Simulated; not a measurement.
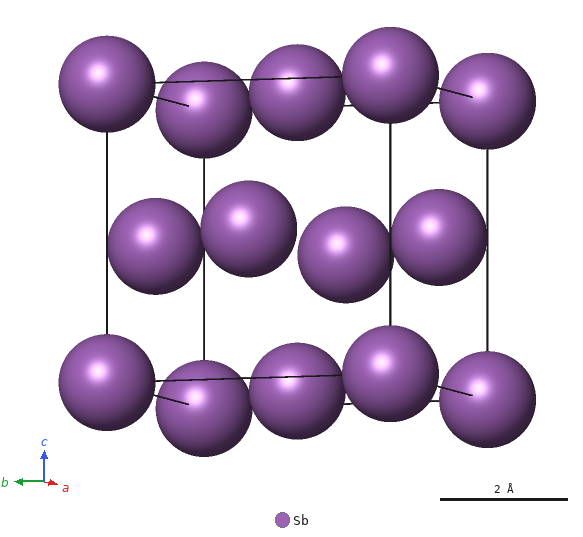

Spheres-only representation of a periodic structure, projected from a general direction. Lines trace the edges of the conventional unit cell.

Size of the cell: a = 4.74 Å, b = 4.74 Å, c = 4.74 Å, α = 90.00°, β = 90.00°, γ = 90.00°.

How many atoms does the box hold, once sharing is allowed for?

4 (antimony), counting shared atoms by their share.

Identify the Bravais lattice.

Face-centred cubic.

Which of the 230 space groups is it?

Fm-3m (No. 225), with Sb on 4a.

Give the prototype.

Face-centred cubic (Cu type).

The structure comes from a structure listed in the Materials Project. Earlier steps of the study may have refined or changed the cell and positions. An electronic-structure calculation with the program was run on it.

Run time: the LDA single point behind this took 0.93 s of wall time on one thread (processor not recorded). The program was a development build.
